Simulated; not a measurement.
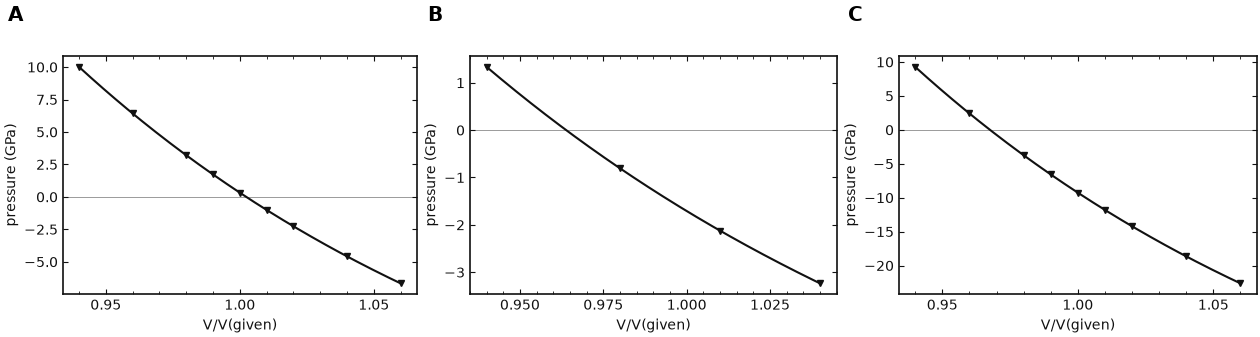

Each panel shows the pressure against V/V(given) for one of these solids: HfN, Fm-3m (No. 225), 11.5 Å³/atom; MoSe₂, R3m (No. 160), 20.2 Å³/atom; SnTe, Fm-3m (No. 225), 31.4 Å³/atom.

Calculation: periodic Kohn-Sham DFT of a crystal at fixed atoms, scaled to the stated factor times the given cell; pressure positive in compression, energy less spherical unpolarised free atoms. Level: LDA.

Question: Match the panels to the solids.

Answer: A is MoSe₂ (pressure from −6.7 GPa to 10.0 GPa); B is SnTe (pressure from −3.235 GPa to 1.335 GPa); C is HfN (pressure from −22.6 GPa to 9.3 GPa).

For HfN, limits of the calculation: no spin-orbit coupling on heavy atoms.

For MoSe₂, limits of the calculation: field gradient without spin-orbit coupling on heavy atoms; the atomic fractions, and in a volume scan the shape, are frozen while scaling, which makes layered, chain and framework solids too stiff.

For SnTe, limits of the calculation: no spin-orbit coupling on heavy atoms.

Cost: 22 timed runs behind this (inputs of 2 to 3 atoms) took 4.4 to 84 s of wall time each (median 7.1 s), on one thread of Intel Xeon 6975P-C (Granite Rapids) or Intel Xeon Platinum 8488C (Sapphire Rapids). The hosts were shared, so the times are rough. The program was a development build.
